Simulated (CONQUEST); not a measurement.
**A series of single points on Hf**

System: Hf (Im-3m, 2 atoms in the cell).
Method: Kohn-Sham DFT of a periodic cell, PBE, PseudoDojo NC PBE, no spin polarisation (CONQUEST 1.3).

The 7 runs differ only in the geometry, by an even scaling of the cell at fixed fractional positions. The structure derives from an entry of the Crystallography Open Database.

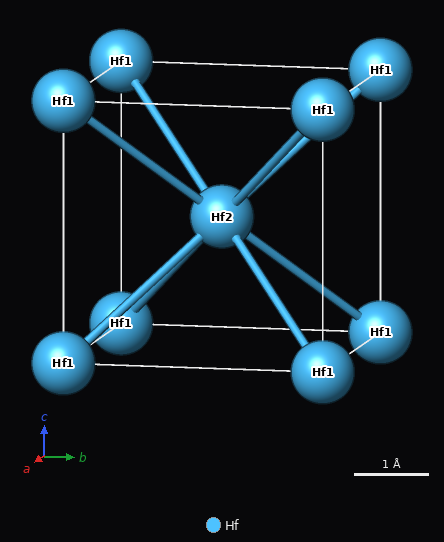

Figure 1. The structure of run 4 (ball-and-stick view of the cell of the calculation, seen slightly off an axis; atoms are numbered from 1 in the order of the input).

### Input of run 4
```
IO.Title Hf
IO.Coordinates coords.dat
IO.FractionalAtomicCoords T
IO.Iprint 2
IO.Iprint_init 1
General.NumberOfSpecies 1
General.PseudopotentialType hamann
AtomMove.TypeOfRun static
AtomMove.FullStress T
Grid.PointsAlongX 36
Grid.PointsAlongY 36
Grid.PointsAlongZ 36
DM.SolutionMethod diagon
Diag.MPMesh T
Diag.GammaCentred T
Diag.MPMeshX 7
Diag.MPMeshY 7
Diag.MPMeshZ 7
Diag.kT 0.00183747
minE.SCTolerance 1e-6
SC.MaxIters 100
IO.AtomChargeOutput T
%block ChemicalSpeciesLabel
1 178.490 Hf
%endblock
```

Command:
```bash
Conquest
```

Lattice vectors (Å) and fractional positions of run 4:
```
   3.610000    0.000000    0.000000
   0.000000    3.610000    0.000000
   0.000000    0.000000    3.610000
Hf  0.000000  0.000000  0.000000
Hf  0.500000  0.500000  0.500000
```

Run 2 has the same physical settings and fractional positions; its lattice vectors (Å) are:
```
   3.561210    0.000000    0.000000
   0.000000    3.561210    0.000000
   0.000000    0.000000    3.561210
```

### Results, with one run withheld

```tsv
run	volume per atom (Å³)	free energy per atom, from the lowest run given (meV)	pressure (GPa)
1	22.112	0.00	1.31
2	22.582	?	?
3	23.052	4.46	−2.97
4	23.523	16.03	−4.94
5	23.993	32.97	−6.39
6	24.464	53.89	−7.82
7	24.934	79.03	−9.55
```

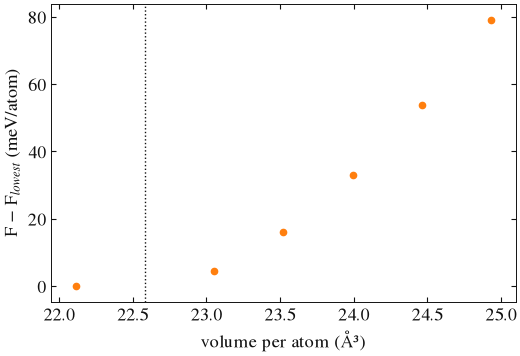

Figure 2. Free energy per atom of the runs given; the dotted line marks run 2.

What should run 2 give?

A cubic polynomial in V^(−2/3) (the Birch–Murnaghan form), fitted to the 6 runs given, misses them by at most 0.15 meV per atom. With x = V^(−2/3) − 0.12137 Å⁻², it reads F = 20.137 − 9732.3 x + 1.0515e+06 x² + 8.4411e+06 x³ (meV per atom). At run 2 it gives −1.20 meV per atom, and the run itself gives −1.32. The slope of the fit gives a pressure −dF/dV of −0.82 GPa there, and the run prints −0.68 GPa. The two needn't agree exactly: the fit is approximate, and the printed stress carries an error of its own. The fit has its minimum at 22.421 Å³ per atom, where V d²F/dV² gives 117 GPa: the bulk modulus at this level, since symmetry fixes the shape and the positions.

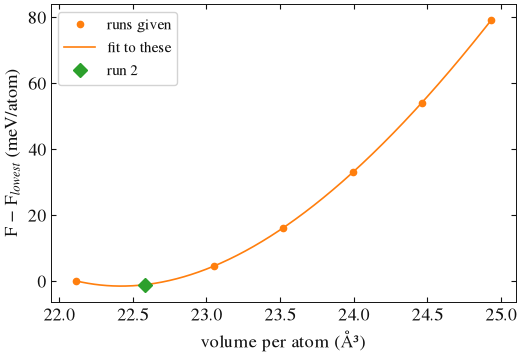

Figure 3. The fit and the withheld run.

### Some lines of the output (run 2)
```
[...]
          DFT Total Energy                 :      -112.788436692262167 Ha
          Free Energy (E-TS)               :      -112.795859481329458 Ha
          DFT Total Energy                 :      -112.793549573868816 Ha
          Free Energy (E-TS)               :      -112.795279961366774 Ha
          DFT Total Energy                 :      -112.793839207797760 Ha
          Free Energy (E-TS)               :      -112.795280983677827 Ha
          DFT Total Energy                 :      -112.793840213524120 Ha
          Free Energy (E-TS)               :      -112.795281654348202 Ha
          DFT Total Energy                 :      -112.793840364420944 Ha
          Free Energy (E-TS)               :      -112.795281399202437 Ha
          DFT Total Energy                 :      -112.793840318430682 Ha
      | Free Energy as E-TS      =      -112.795281399202437 Ha
      |* DFT total energy        =      -112.793840318430682 Ha
    force: Average pressure:     -0.68467098 GPa
```

Notes: Spin–orbit coupling is left out, which matters for Hf. With a small basis of atomic orbitals these values can differ much from converged plane-wave results.

Time and hardware: 7 timed runs behind this (PBE equation of state) needed 53 to 63 s of wall time each (median 57 s), on one thread of Intel Xeon Platinum 8559C (Emerald Rapids). The hosts were shared, so the times are rough.
